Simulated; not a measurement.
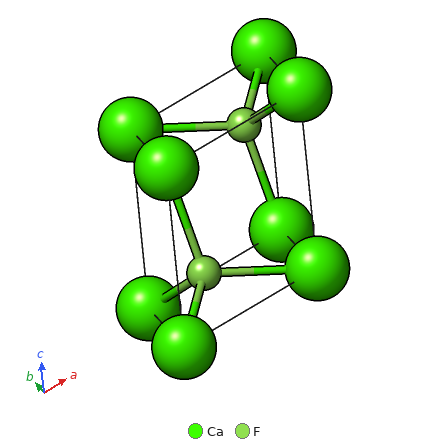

System: CaF₂, space group Fm-3m (No. 225). The picture shows the cell.

Input of the run:
```
crystal:
  lattice:
    - [0.0, 2.731, 2.731]
    - [2.731, 0.0, 2.731]
    - [2.731, 2.731, 0.0]
  atoms:
    - { symbol: Ca, position: [0.0, 0.0, 0.0] }
    - { symbol: F, position: [0.75, 0.75, 0.75] }
    - { symbol: F, position: [0.25, 0.25, 0.25] }
hamiltonian:
  xc: lda
  pseudopotentials: { kind: paw }
kpoints:
  mp_grid: { grid: [6, 6, 6] }
scf:
  occupations: { method: fixed }
output:
  forces: true
  stress: true
elastic:
  mode: relaxed_ion
  stencil: two_point
```

Launched with:
```bash
dft run input.yaml --threads 2 --pin off --max-ram 5632MiB --backend cpu --events-out ev --progress --plain --runs-dir out
```

How it was computed, with an electronic-structure code: plane-wave DFT, no spin polarisation; elastic constants in Voigt order on the axes of the given cell. Level: LDA.

- k mesh: 6×6×6
- occupations: fixed
- potentials: built-in PAW
- wave cutoff: 420 eV
- density cutoff: 1680 eV
- program settings: xc grid level 1

Describe the result: the Young's modulus as a surface whose radius and colour give its value in each direction.

Over all directions E runs from 79 to 138 GPa, a ratio of 1.74. E is 138 GPa along x, y and z alike, and 79 GPa along the body diagonal x + y + z. The Hill averages are K = 71 GPa and G = 40 GPa; K/G = 1.79.

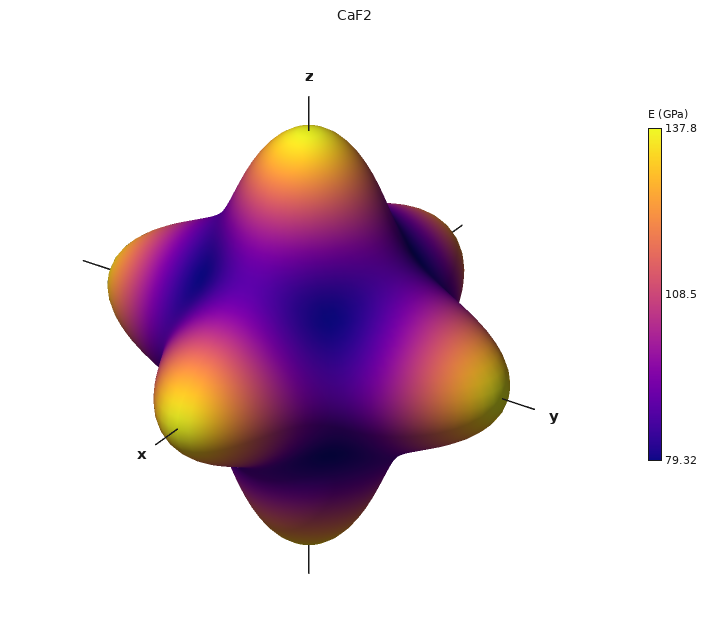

Keep in mind: cell stressed by over 3 GPa.

Timing: the LDA elastic-constant run behind this (3 atoms in its input) took 5.7 s (wall time) on 2 threads of Arm Neoverse V1, with a peak memory of 0.31 GiB. The host was shared, so the time is rough. The program was a development build.
